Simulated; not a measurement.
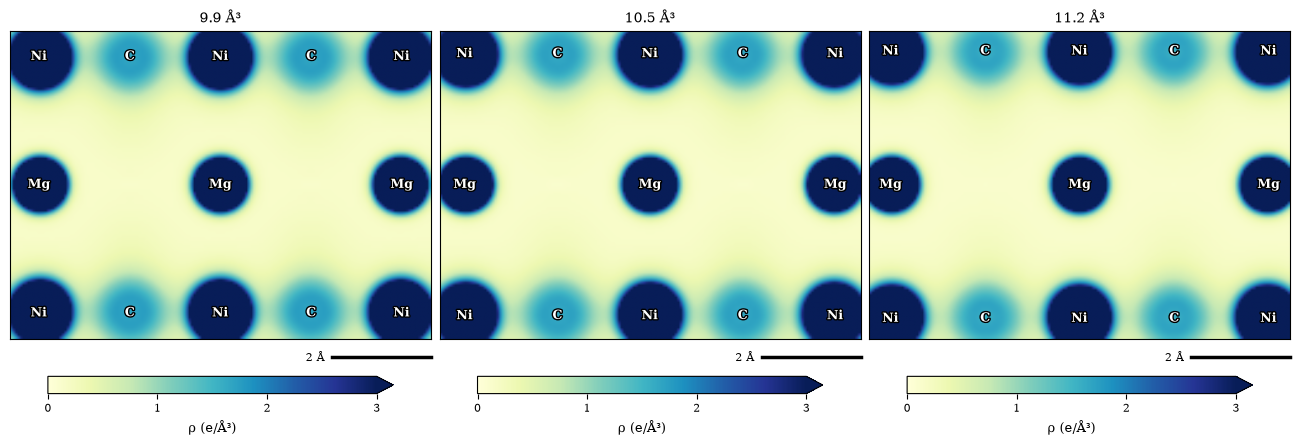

MgNi₃C. The valence pseudo-density of cells scaled evenly to different volumes (given per atom above each panel), on the (011̄) plane of each (indices in the axes of the cell below), at one length scale and on one colour scale.

Spin-polarised.

Theory: DFT r2SCAN, scalar-relativistic, plane waves, PAW.

In a PAW calculation such maps are meaningful between the atoms, not at the nuclei.

The largest cell:

```
CELL_PARAMETERS angstrom
3.90544 0.00000 0.00000
0.00000 3.90544 0.00000
0.00000 0.00000 3.90544
ATOMIC_POSITIONS crystal
Mg 0.00000 0.00000 0.00000
Ni 0.00000 0.50000 0.50000
Ni 0.50000 0.00000 0.50000
Ni 0.50000 0.50000 0.00000
C 0.50000 0.50000 0.50000
```

| volume (Å³/atom) | Ni–C contact in the plane (Å) | ρ at its midpoint (e/Å³) | pressure (GPa) | 
| --- | --- | --- | --- |
| 9.86 | 1.833 | 0.932 | 21.8 | 
| 10.51 | 1.873 | 0.851 | 6.1 | 
| 10.83 | 1.892 | ? | ? | 
| 11.16 | 1.910 | 0.800 | −5.2 | 
| 11.91 | 1.953 | 0.736 | −14.5 | 

Estimate the missing row, and compare with the calculation.

Answer. Over the known rows ln ρ falls by 1.94 per Å of Ni–C distance (a least-squares line), which gives 0.827 e/Å³ at 1.892 Å; the calculation gives 0.816 e/Å³. For the pressure, a straight line in volume between the neighbouring rows gives 0.5 GPa; the calculation gives 0.0, lower because pressure rises ever faster on compression.

Wall time of the runs with 5 atoms in the input: r2SCAN single point (4 runs), 68 to 88 s each; r2SCAN cell relaxation, 6.5 min. They ran on 2 threads of Intel Xeon at 2.5 GHz (Skylake/Cascade Lake). Launch command: `dft run input.yaml --threads 2 --pin off --max-ram 5120MiB --backend cpu --events-out ev --progress --plain --runs-dir out`. This isn't a like-for-like benchmark. The hosts were shared, and the program was a development build.
